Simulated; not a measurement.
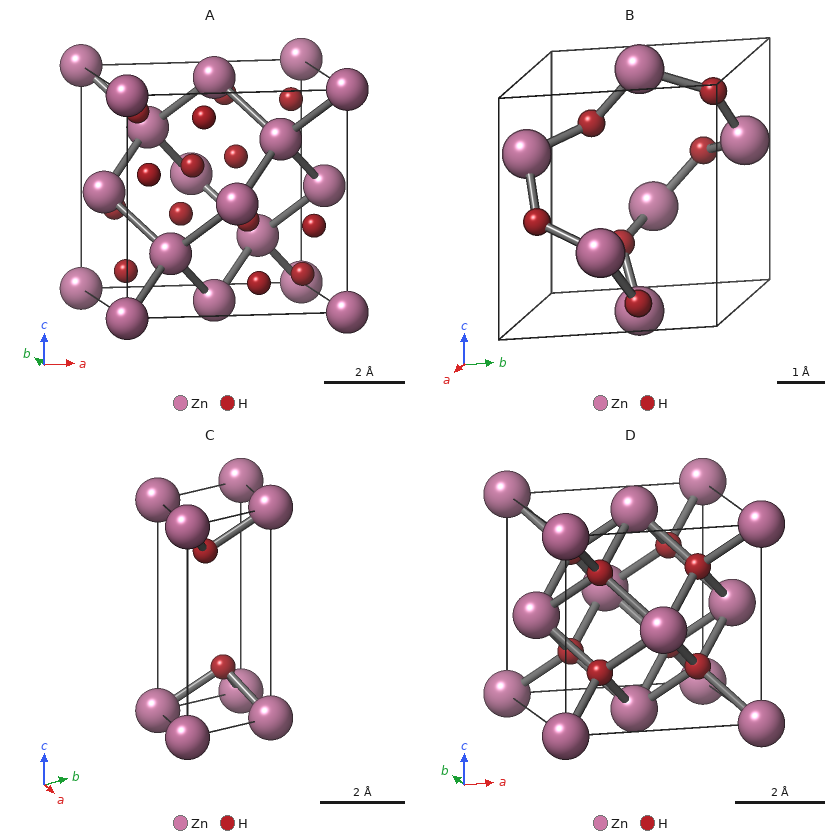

Four structures of ZnH₂, each relaxed to rest (conventional cells in solid outline, small ones repeated, each panel with its own scale). Method: DFT PBE, scalar-relativistic, plane waves, PAW, without spin polarisation.

### Give the type and space group of each panel.

A: cubic Laves phase (C15, MgCu₂ type), Fd-3m; B: 9 atoms a cell on a primitive hexagonal lattice, P3_221; C: 3 atoms a cell on a primitive hexagonal lattice, P-3m1; D: fluorite (CaF₂ type), Fm-3m.

### Which of these is lowest in energy, and how far above it do the others lie?

B, then C (+178 meV/atom), D (+413 meV/atom) and A (+818 meV/atom), energies at zero smearing.

### Collect the results in a table.

| panel | structure | E − E(lowest) (meV/atom) | volume (Å³/atom) | gap (eV) |
| --- | --- | --- | --- | --- |
| B | P3_221 | 0 | 12.2 | 3.32 |
| C | P-3m1 | 178 | 11.6 | 2.22 |
| D | Fm-3m | 413 | 8.2 | metal |
| A | Fd-3m | 818 | 7.5 | metal |

Some of these may be structure types tried for this composition rather than known phases, and the most stable form need not be among them. Gaps are taken on the k-mesh or band path of each run.

Timing: 4 timed runs behind this (PBE cell relaxation; inputs of 3 to 9 atoms) needed 3.5 to 60 s of wall time each, on 1 to 2 threads of various Arm Neoverse and Intel Xeon processors. The hosts were shared with other jobs. The program was a development build.
